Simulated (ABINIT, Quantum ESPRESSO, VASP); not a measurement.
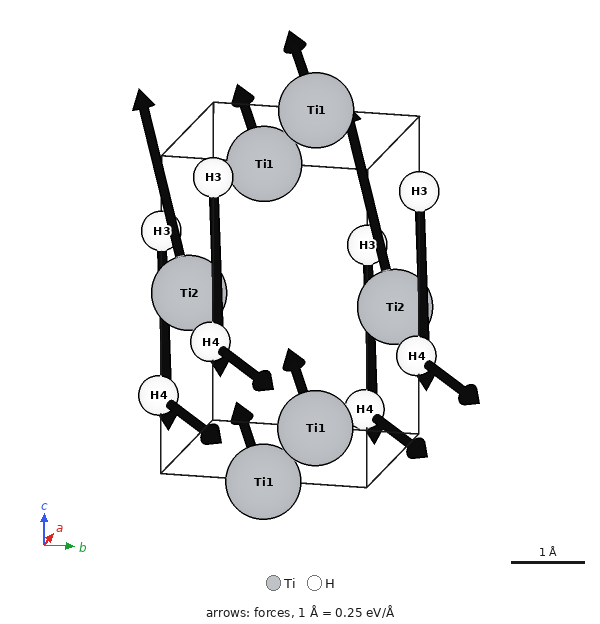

TiH (4 atoms) with its atoms moved off their places at random, by some hundredths of an ångström. The arrows are the forces from Quantum ESPRESSO (SSSP 1.3 efficiency). The parent cell is a structure listed in the Materials Project. It needn't be the stable form of this composition.

```
Ti H
1.0
     2.94749    0.00000    0.00000
     0.00000    2.94749    0.00000
     0.00000    0.00000    4.56814
Ti H
2 2
Direct
  0.99524 0.49962 0.99731
  0.48690 0.01325 0.48697
  0.00604 0.99834 0.76255
  0.97912 0.99336 0.24929
```

The same cell was run in three programs or potential sets. Alike in all runs: functional PBE; k mesh 9 × 9 × 6 on the run's cell of 4 atoms; occupations fermi-dirac, width 0.05 eV; no spin polarisation; no spin-orbit coupling. The table gives the size of the force on each atom, with the net force on the cell removed.

| program | force on Ti1 (eV/Å) | force on Ti2 (eV/Å) | force on H3 (eV/Å) | force on H4 (eV/Å) |
| --- | --- | --- | --- | --- |
| Quantum ESPRESSO (SSSP 1.3 efficiency) | 0.209 | 0.611 | 0.631 | 0.306 |
| ABINIT (JTH PAW PBE v2.0) | ? | ? | ? | ? |
| VASP (PBE potentials, release 64 Ti_sv, H) | 0.210 | 0.611 | 0.631 | 0.306 |

**What does ABINIT (JTH PAW PBE v2.0) give?**

0.211 eV/Å on Ti1, 0.611 eV/Å on Ti2, 0.633 eV/Å on H3 and 0.307 eV/Å on H4. The medians of the other rows are 0.209, 0.611, 0.631, 0.306 eV/Å.

**How well do the programs agree?**

The force on H3, the largest, spans 0.631 to 0.633 eV/Å. All rows lie within 0.002 eV/Å of the median force vectors. With one functional throughout, the spread comes from potentials, basis sets and numerical settings. Deviations count direction as well as size.

Wall-clock times with 4 atoms in the input: PBE single point in Quantum ESPRESSO, 2.5 min on one thread of Arm Neoverse V1. Each time covers all that its run computed. The hosts were shared with other jobs, which can slow a run. The version of Quantum ESPRESSO was 7.5.
